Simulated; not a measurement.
Read the following structure.

```xyz
8
Lattice="6.2203 0.0109 -0.0307 0.0109 6.2316 -0.0044 -0.0307 -0.0044 6.2635" Properties=species:S:1:pos:R:3 pbc="T T T"
In    3.1101    0.0054   -0.0154
In    0.0054    3.1158   -0.0022
In   -0.0045    6.2294    3.1273
In    3.1002    3.1190    3.1141
Sb    3.0815    0.0443    3.0734
Sb    6.1971    3.1655    3.0558
Sb    6.1763    0.0475    6.1898
Sb    3.0716    3.1579    6.2029
```

> Say what kind of structure these coordinates give.

Its composition is InSb. The structure is triclinic, space group P1. It is a distorted form of a face-centred cubic structure, space group Fm-3m (No. 225) within 0.25 Å: rock salt (NaCl type). Counting shared atoms by their share gives 4 In, 4 Sb, or 8 atoms. Each In atom has six Sb in an octahedral arrangement at 3.08 to 3.17 Å around it. The neighbours of Sb are six In in an octahedral arrangement at 3.08 to 3.17 Å. The bonds build a three-dimensional framework.

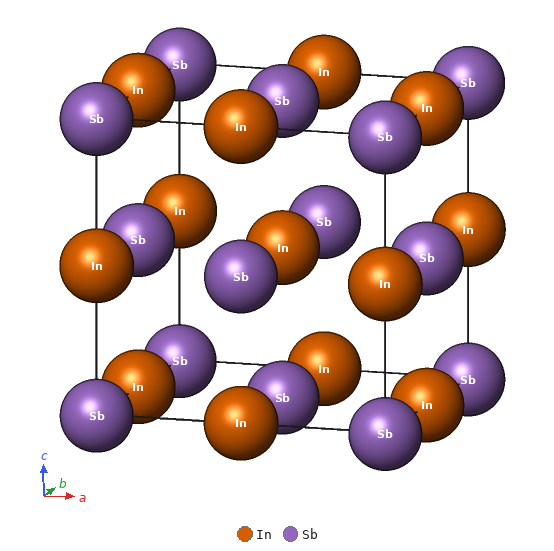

Spheres-only drawing of the structure, looking slightly off an axis. Atoms at the boundary of the drawn cell (a repeat of the simulation cell) (the box) are drawn once for each face, edge or corner they touch.

The cell started as a structure listed in the Materials Project. The cell was then strained or its atoms displaced on purpose. An electronic-structure calculation with the program was run on it.

Time and hardware: the PBE single point behind this (2 atoms in its input) took 48 s (wall time) on one thread (processor not recorded). The command was `dft run input.yaml --threads 1 --pin off --max-ram 1331MiB --backend cpu --events-out ev --progress --plain --runs-dir out`. The program was a development build.
